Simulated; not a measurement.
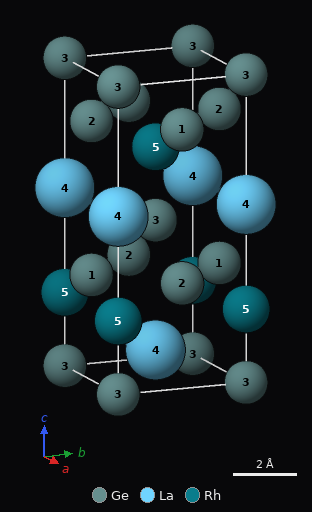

A crystal of LaGe$_{3}$Rh (built on the LaGe3Rh-type type) (coarse preliminary run), before the relaxation. The picture is a spheres-only view of the conventional cell (2 times the calculation's cell), seen slightly off an axis. Lengths and directions refer to the drawn axes.

Level of theory: DFT PBE, scalar-relativistic, plane waves, PAW.

The input:
```yaml
crystal:
  lattice:
    - [-2.2160949951, 2.2160949951, 5.0506525313]
    - [2.2160949951, -2.2160949951, 5.0506525313]
    - [2.2160949951, 2.2160949951, -5.0506525313]
  atoms:
    - { symbol: Ge, position: [0.34192515, 0.84192515, 0.5] }
    - { symbol: Ge, position: [0.84192515, 0.34192515, 0.5] }
    - { symbol: Ge, position: [0.00037862, 0.00037862, 0.0] }
    - { symbol: La, position: [0.57868442, 0.57868442, 0.0] }
    - { symbol: Rh, position: [0.23887923, 0.23887923, 0.0] }
basis:
  ecutwfc: 420
  ecutrho_ratio: 4
kpoints:
  mp_grid: { grid: [6, 6, 6] }
hamiltonian:
  xc: pbe
scf:
  occupations: { method: gaussian, width: 0.05 }
output:
  forces: true
  stress: true
  eigenvalues: true
relax:
  f_tol: 0.03
  max_steps: 60
  cell: { stress_tol: 0.3 }
```

Run as
```bash
dft run input.yaml --threads 4 --pin off --max-ram 7168MiB --backend cpu --events-out ev --progress --plain --runs-dir out
```

> Where does the relaxation end?

The largest move relative to the cell is that of Ge3, 0.013 Å along +c. By element the largest moves are Ge 0.013 Å, La 0.004 Å, Rh 0.001 Å. The volume changes by +2.0 %, with a = b 4.432 → 4.456 Å (+0.5 %), c 10.101 → 10.192 Å (+0.9 %). Among the contacts that change: La4–Rh5 3.432 → 3.465 Å, Ge1–La4 3.260 → 3.293 Å, Ge1–Ge3 2.734 → 2.764 Å, Ge1–La4 (another image) 3.461 → 3.478 Å. The space group stays I4mm (No. 107). After 2 accepted moves (3 points after the start) the energy has fallen by 13.0 meV per cell of the calculation. Largest force component: 0.094 eV/Å at the start, 0.012 eV/Å at the end. The pressure goes from 1.94 to −0.04 GPa. The SCF was repeated once at an unchanged geometry on a basis and grid sized afresh for the cell, which shifted the energy by 0.5 meV per cell of the calculation at most.

The end point in the same view:

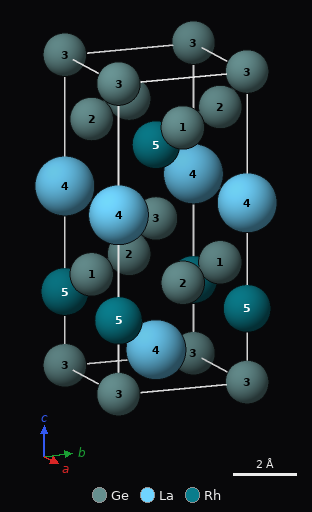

Time and hardware: the PBE cell relaxation behind this (5 atoms in its input) needed 18 s of wall time on 4 threads of Intel Xeon Platinum 8259CL (Skylake/Cascade Lake), with a peak memory of 0.57 GiB. The host was shared, and the program was a development build.
